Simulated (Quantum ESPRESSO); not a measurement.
**A series of single points on ThSi2**

System: ThSi2 (P6/mmm, 3 atoms in the cell).
Method: Kohn-Sham DFT of a periodic cell, PBE, unnamed-code NC SR PBE actinides with PseudoDojo, no spin polarisation (Quantum ESPRESSO 7.5).

The 6 runs differ only in the geometry, by an even scaling of the cell at fixed fractional positions. The structure derives from an entry of the Crystallography Open Database.

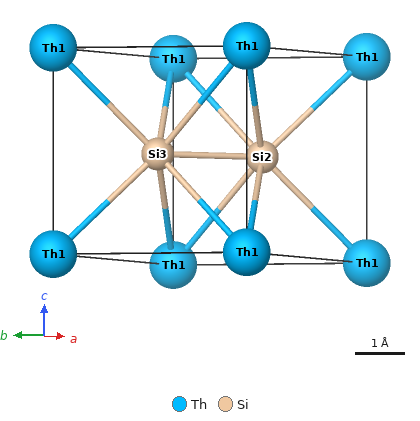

Figure 1. The structure of run 4 (ball-and-stick view of the cell of the calculation, seen at an oblique angle; atoms are numbered from 1 in the order of the input).

### Input of run 4
```
&CONTROL
  calculation = 'scf'
  prefix = 'pwscf'
  outdir = './tmp'
  pseudo_dir = './pseudo'
  tprnfor = .true.
  tstress = .true.
  disk_io = 'nowf'
/
&SYSTEM
  ibrav = 0
  nat = 3
  ntyp = 2
  ecutwfc = 70
  nbnd = 22
  occupations = 'smearing'
  smearing = 'fd'
  degauss = 0.00367493
/
&ELECTRONS
  conv_thr = 6d-10
  electron_maxstep = 120
  mixing_beta = 0.5
/
ATOMIC_SPECIES
Th   232.0377 Th.upf
Si    28.0850 Si.upf
CELL_PARAMETERS angstrom
   4.0113914976    0.0000000000    0.0000000000
  -2.0056957488    3.4739669415    0.0000000000
   0.0000000000    0.0000000000    4.2479478343
ATOMIC_POSITIONS crystal
Th     0.0000000000    0.0000000000    0.0000000000
Si     0.6666666667    0.3333333333    0.5000000000
Si     0.3333333333    0.6666666667    0.5000000000
K_POINTS automatic
8 8 6 0 0 0
```

Command:
```bash
OMP_NUM_THREADS=2 pw.x -in pw.in > pw.out
```

Lattice vectors (Å) and fractional positions of run 4:
```
   4.011391    0.000000    0.000000
  -2.005696    3.473967    0.000000
   0.000000    0.000000    4.247948
Th  0.000000  0.000000  0.000000
Si  0.666667  0.333333  0.500000
Si  0.333333  0.666667  0.500000
```

Run 2 differs from it as follows:
```diff
-   4.0113914976    0.0000000000    0.0000000000
-  -2.0056957488    3.4739669415    0.0000000000
-   0.0000000000    0.0000000000    4.2479478343
+   3.9582542277    0.0000000000    0.0000000000
+  -1.9791271138    3.4279487158    0.0000000000
+   0.0000000000    0.0000000000    4.1916769990
```

### Results, with one run withheld

```tsv
run	volume per atom (Å³)	free energy per atom, from the lowest run given (meV)	pressure (GPa)
1	18.572	70.95	13.22
2	18.959	?	?
3	19.345	22.83	6.92
4	19.732	9.36	4.27
5	20.119	1.94	1.90
6	20.506	0.00	−0.27
```

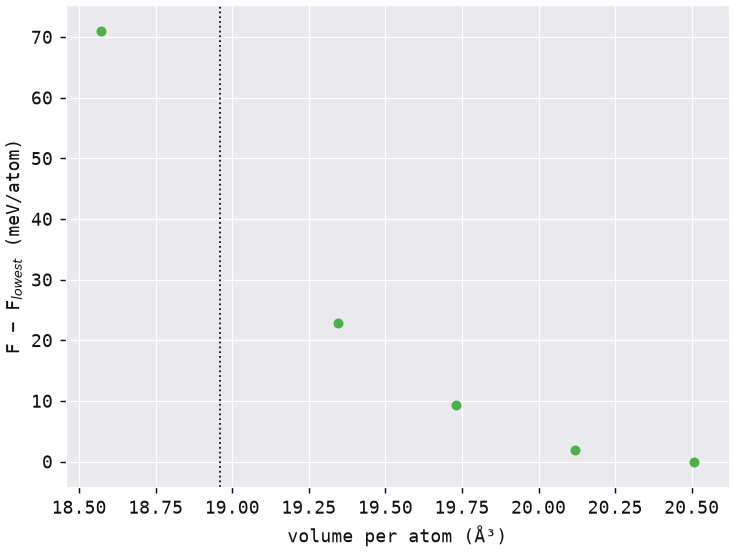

Figure 2. Free energy per atom of the runs given; the dotted line marks run 2.

What should run 2 give?

A cubic polynomial in V^(−2/3) (the Birch–Murnaghan form), fitted to the 5 runs given, misses them by at most 0.01 meV per atom. With x = V^(−2/3) − 0.13739 Å⁻², it reads F = 12.08 + 6564.4 x + 8.9934e+05 x² + 2.7695e+06 x³ (meV per atom). At run 2 it gives 43.07 meV per atom, and the run itself gives 43.09. The slope of the fit gives a pressure −dF/dV of 9.91 GPa there, and the run prints 9.90 GPa. The fit has its minimum at 20.460 Å³ per atom, where V d²F/dV² gives 108 GPa. Cell shape and fractional positions are held, so this is the stiffness under even scaling; the relaxed bulk modulus wasn't computed.

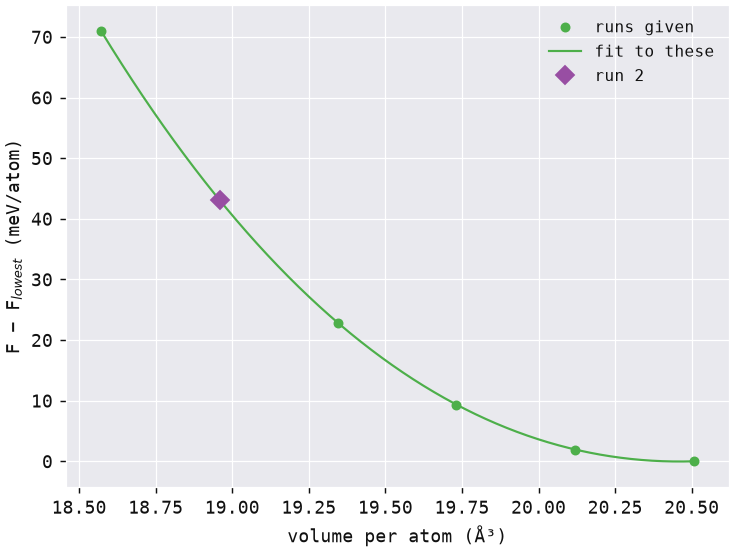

Figure 3. The fit and the withheld run.

### Some lines of the output (run 2)
```
[...]
     total energy              =    -363.96115197 Ry
     total energy              =    -363.98023502 Ry
     total energy              =    -363.98395901 Ry
     total energy              =    -363.98409870 Ry
     total energy              =    -363.98415582 Ry
     total energy              =    -363.98415801 Ry
     total energy              =    -363.98415842 Ry
     total energy              =    -363.98415848 Ry
     total energy              =    -363.98415849 Ry
     the Fermi energy is    16.1716 ev
!    total energy              =    -363.98415849 Ry
     The total energy is F=E-TS. E is the sum of the following terms:
     Computing stress (Cartesian axis) and pressure
          total   stress  (Ry/bohr**3)                   (kbar)     P=       99.00
```

Notes: Spin–orbit coupling is left out, which matters for Th.

Time and hardware: 6 timed runs behind this (PBE single point; inputs of 3 atoms) took 81 s to 2 min of wall time each (median 1.7 min), on 2 threads of Arm Neoverse V2. The hosts were shared with other jobs.
